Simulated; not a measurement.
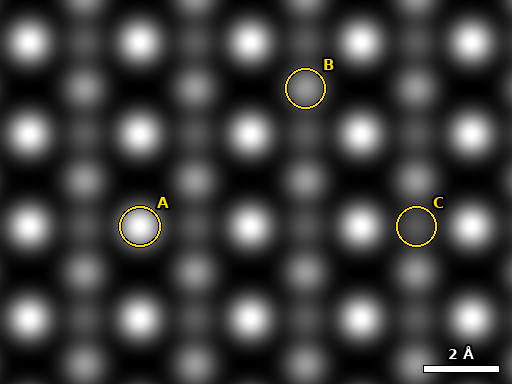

Dark-field STEM-like image of CeCo$_{3}$B$_{2}$ (P6/mmm, No. 191) along [210]. Simulated incoherent Z contrast: every atom adds Z^1.7 spread by a probe of 0.87 Å full width; channelling and multiple scattering are left out. The display is stretched by a gamma of 0.8; percentages refer to the linear signal. Structure used: the geometry relaxed (final pressure about 23 GPa) with the program, DFT, PAW plane waves, pbe+U.

```
Co B Ce
1.0
     5.03732    0.00000    0.00000
    -2.51866    4.36245    0.00000
     0.00000    0.00000    3.02379
Co B Ce
3 2 1
Direct
  0.50000 0.00000 0.50000
  0.50000 0.50000 0.50000
  0.00000 0.50000 0.50000
  0.33333 0.66667 0.00000
  0.66667 0.33333 0.00000
  0.00000 0.00000 0.00000
```

> Which atoms make up the marked columns?

A: Ce + 2 B (2 B and 1 Ce per 8.72 Å along the beam; the brightest kind). B: Co (2 Co per 8.72 Å along the beam; about 55 % of the brightest peak). C: Co (1 Co per 8.72 Å along the beam; about 25 % of the brightest peak). Brightness is counted from the darkest point of the image.

Run time: the run behind this (6 atoms in its input) took 2.4 min on 2 threads of Arm Neoverse V2. Launch command: `dft run input.yaml --threads 2 --pin off --max-ram 4096MiB --backend cpu --events-out ev --progress --plain --runs-dir out`. The host was shared with other jobs. The program was a development build.
